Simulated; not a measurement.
A series of calculations on Ga8CN7

Part 1: Relaxation

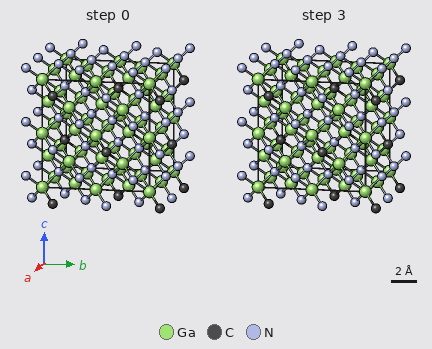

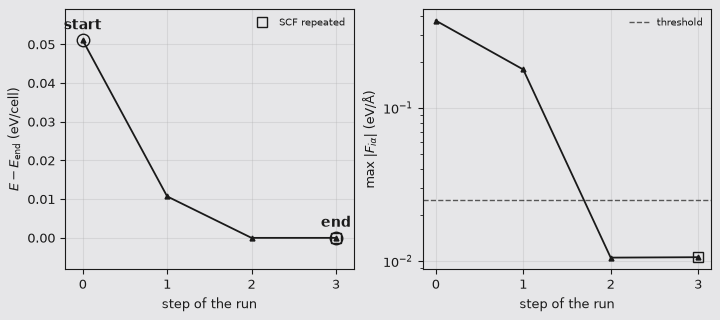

First and last geometry of a relaxation of a defect cell of composition Ga₈CN₇ (cell charge +1), with the history of the run. The picture is a ball-and-stick view of the conventional cell (4 times the calculation's cell), seen slightly off an axis. Lengths and directions refer to the drawn axes.

Case: C on a N site (c), charge +1, atoms relaxed at the host's cell.

Computed with DFT PBE, scalar-relativistic, plane waves, PAW.

The input:
```yaml
crystal:
  lattice:
    - [0.0, 4.5484769755, -4.5484769755]
    - [4.5484769755, 4.5484769755, 0.0]
    - [4.5484769755, 0.0, -4.5484769755]
  atoms:
    - { symbol: Ga, position: [0.0001003844, 0.0001003844, 0.4996988469] }
    - { symbol: Ga, position: [5.90465e-05, 0.4999803178, 0.4999803178] }
    - { symbol: Ga, position: [0.4999803178, 5.90465e-05, 0.4999803178] }
    - { symbol: Ga, position: [0.4999803178, 0.4999803178, 0.4999803178] }
    - { symbol: Ga, position: [0.0001003844, 0.0001003844, 1.0001003844] }
    - { symbol: Ga, position: [0.0001003844, 0.4996988469, 1.0001003844] }
    - { symbol: Ga, position: [0.4996988469, 0.0001003844, 1.0001003844] }
    - { symbol: Ga, position: [0.4999803178, 0.4999803178, 1.0000590465] }
    - { symbol: C, position: [0.125, 0.125, 0.125] }
    - { symbol: "N", position: [0.1249096141, 0.6250903859, 0.1249096141] }
    - { symbol: "N", position: [0.6250903859, 0.1249096141, 0.1249096141] }
    - { symbol: "N", position: [0.6250903859, 0.6250903859, 0.1249096141] }
    - { symbol: "N", position: [0.1249096141, 0.1249096141, 0.6250903859] }
    - { symbol: "N", position: [0.1249096141, 0.6250903859, 0.6250903859] }
    - { symbol: "N", position: [0.6250903859, 0.1249096141, 0.6250903859] }
    - { symbol: "N", position: [0.625, 0.625, 0.625] }
  host:
    lattice:
      - [0.0, 2.2742384878, 2.2742384878]
      - [2.2742384878, 0.0, 2.2742384878]
      - [2.2742384878, 2.2742384878, 0.0]
    atoms:
      - { symbol: Ga, position: [0.0, 0.0, 0.0] }
      - { symbol: "N", position: [0.75, 0.75, 0.75] }
total_charge: 1
basis:
  ecutwfc: 420
  xc_grid: 2
kpoints:
  mp_grid: { grid: [4, 4, 4], shift: [0.0, 0.0, 0.0] }
hamiltonian:
  xc: pbe
scf:
  occupations: { method: gaussian, width: 0.01 }
output:
  forces: true
  stress: false
  eigenvalues: true
  charged_corrections:
    defect_position: [0.125, 0.125, 0.125]
    epsilon: [[10.9988, 0.0, 0.0], [0.0, 10.9988, 0.0], [0.0, 0.0, 10.9988]]
relax:
  adjacent_minimum: "off"
  f_tol: 0.025
  max_steps: 45
```

Command:
```bash
dft run input.yaml --threads 4 --pin off --max-ram 8192MiB --backend cpu --events-out ev --progress --plain --runs-dir out
```

Did the run converge, and what did it change?

Answer. It converged. Over 2 accepted moves (3 points after the start) the energy falls by 51.1 meV per cell of the calculation. Largest force component: 0.37 eV/Å at the start, 0.011 eV/Å at the end. 1 step only repeated the SCF at the same geometry. The largest moves, 0.034 Å, are those of Ga1, Ga5, Ga6 and Ga7. Ga1 goes along [1 −1 −1]. By element the largest moves are Ga 0.034 Å, N 0.007 Å. C stays in place. The lattice vectors keep their values. Some distances before and after: Ga1–C9 1.968 → 2.002 Å, Ga1–N13 1.970 → 1.962 Å. Bond angles that change, for instance: Ga1–N14–Ga6 109.6° → 107.4°. The run took 8.3 s on 4 threads of Intel(R) Xeon(R) 6975P-C (Granite Rapids), on a shared host, peak memory 0.76 GiB.

Limits of the set-up: the periodic images lie only 6.4 Å apart, so the values are limited by the cell's size; the cell is charged, on a uniform background, and energies carry no finite-size correction.

Part 2: Relaxation

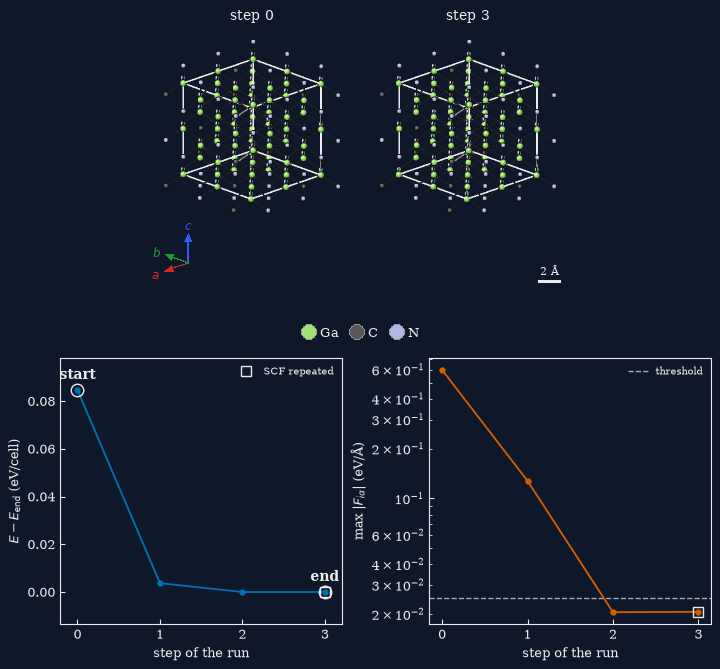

First and last geometry of a relaxation of a defect cell of composition Ga8CN7 (cell charge −1), with the history of the run. The picture is a ball-and-stick view of the conventional cell (4 times the calculation's cell), seen from a free direction. Lengths and directions refer to the drawn axes.

Case: C on a N site (c), charge -1, atoms relaxed at the host's cell.

Method: DFT PBE, scalar-relativistic, plane waves, PAW.

The input:
```yaml
crystal:
  lattice:
    - [0.0, 4.5484769755, -4.5484769755]
    - [4.5484769755, 4.5484769755, 0.0]
    - [4.5484769755, 0.0, -4.5484769755]
  atoms:
    - { symbol: Ga, position: [0.0001003844, 0.0001003844, 0.4996988469] }
    - { symbol: Ga, position: [5.90465e-05, 0.4999803178, 0.4999803178] }
    - { symbol: Ga, position: [0.4999803178, 5.90465e-05, 0.4999803178] }
    - { symbol: Ga, position: [0.4999803178, 0.4999803178, 0.4999803178] }
    - { symbol: Ga, position: [0.0001003844, 0.0001003844, 1.0001003844] }
    - { symbol: Ga, position: [0.0001003844, 0.4996988469, 1.0001003844] }
    - { symbol: Ga, position: [0.4996988469, 0.0001003844, 1.0001003844] }
    - { symbol: Ga, position: [0.4999803178, 0.4999803178, 1.0000590465] }
    - { symbol: C, position: [0.125, 0.125, 0.125] }
    - { symbol: "N", position: [0.1249096141, 0.6250903859, 0.1249096141] }
    - { symbol: "N", position: [0.6250903859, 0.1249096141, 0.1249096141] }
    - { symbol: "N", position: [0.6250903859, 0.6250903859, 0.1249096141] }
    - { symbol: "N", position: [0.1249096141, 0.1249096141, 0.6250903859] }
    - { symbol: "N", position: [0.1249096141, 0.6250903859, 0.6250903859] }
    - { symbol: "N", position: [0.6250903859, 0.1249096141, 0.6250903859] }
    - { symbol: "N", position: [0.625, 0.625, 0.625] }
  host:
    lattice:
      - [0.0, 2.2742384878, 2.2742384878]
      - [2.2742384878, 0.0, 2.2742384878]
      - [2.2742384878, 2.2742384878, 0.0]
    atoms:
      - { symbol: Ga, position: [0.0, 0.0, 0.0] }
      - { symbol: "N", position: [0.75, 0.75, 0.75] }
total_charge: -1
basis:
  ecutwfc: 420
  xc_grid: 2
kpoints:
  mp_grid: { grid: [4, 4, 4], shift: [0.0, 0.0, 0.0] }
hamiltonian:
  xc: pbe
scf:
  occupations: { method: gaussian, width: 0.01 }
output:
  forces: true
  stress: false
  eigenvalues: true
  charged_corrections:
    defect_position: [0.125, 0.125, 0.125]
    epsilon: [[10.9988, 0.0, 0.0], [0.0, 10.9988, 0.0], [0.0, 0.0, 10.9988]]
  write_density: true
  write_potential: true
  elf: true
  volumetric_format: npy
relax:
  adjacent_minimum: "off"
  f_tol: 0.025
  max_steps: 45
```

Run as
```bash
dft run input.yaml --threads 4 --pin off --max-ram 8192MiB --backend cpu --events-out ev --progress --plain --runs-dir out
```

Did the run converge, and what did it change?

It converged. Over 2 accepted moves (3 points after the start) the energy falls by 84.7 meV per cell of the calculation. Largest force component: 0.6 eV/Å at the start, 0.021 eV/Å at the end. 1 step only repeated the SCF at the same geometry. The largest moves, 0.036 Å, are those of Ga1, Ga5, Ga6 and Ga7. Ga5 goes along [1 1 −1]. By element the largest moves are Ga 0.036 Å, N 0.006 Å. C stays in place. The cell doesn't change. Near-neighbour distances that change, for instance: Ga1–C9 1.968 → 1.932 Å, Ga1–N13 1.970 → 1.978 Å. Among the angles between lasting bonds that change: Ga1–N14–Ga6 109.6° → 111.9°.

```tsv
step	E − E(0), meV/atom	largest force component, eV/Å	note
0	0.00	0.5987	
1	-5.06	0.1278	
2	-5.29	0.0205	
3	-5.29	0.0207	same geometry, SCF repeated
```

Limits of the set-up: the periodic images lie only 6.4 Å apart, so the values are limited by the cell's size; the cell is charged, on a uniform background, and energies carry no finite-size correction.

Part 3: Defect

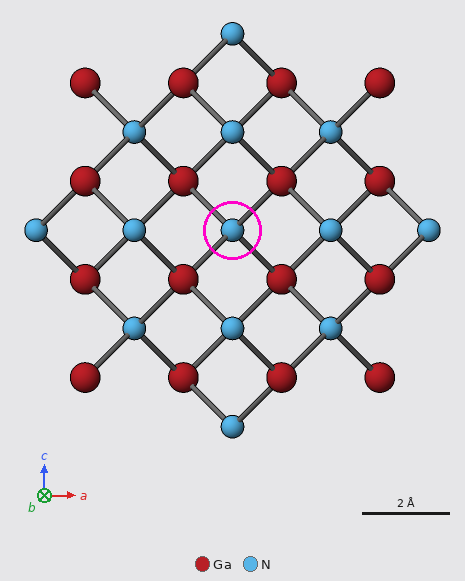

Perfect GaN. Style: ball-and-stick. Shown: the atoms within 5.2 Å of one point, in a slice 5.0 Å thick across the line of sight, along the b axis.

The calculation used an electronic-structure code, DFT PBE, scalar-relativistic, plane waves, PAW. Settings: plane-wave cutoff 420 eV; k-point mesh 4 × 4 × 4; occupations gaussian; smearing width 0.01 eV; no spin polarisation. The cell is small and the k-mesh coarse, so the numbers are rough. A uniform background neutralises the charged cell. The axes drawn are those of the host's conventional cell.

A nitrogen atom is replaced by carbon at the ringed place, in charge state +1. The supercell has 16 sites, and the atoms are relaxed at the host's cell.

Q: How do the neighbours respond?

A: In the host the N atom has 4 Ga at 1.97 Å; the C atom ends with 4 Ga at 2.00 Å. Of the host's atoms, a gallium atom moves furthest from its site, by 0.03 Å. Relaxing the atoms from the host's sites lowers the energy by 0.05 eV. At a tolerance of 0.02 Å the relaxed supercell has space group F-43m.

The relaxed defect, seen from the same direction:

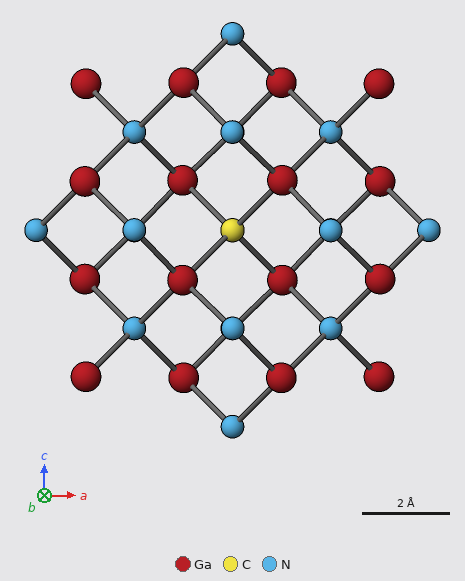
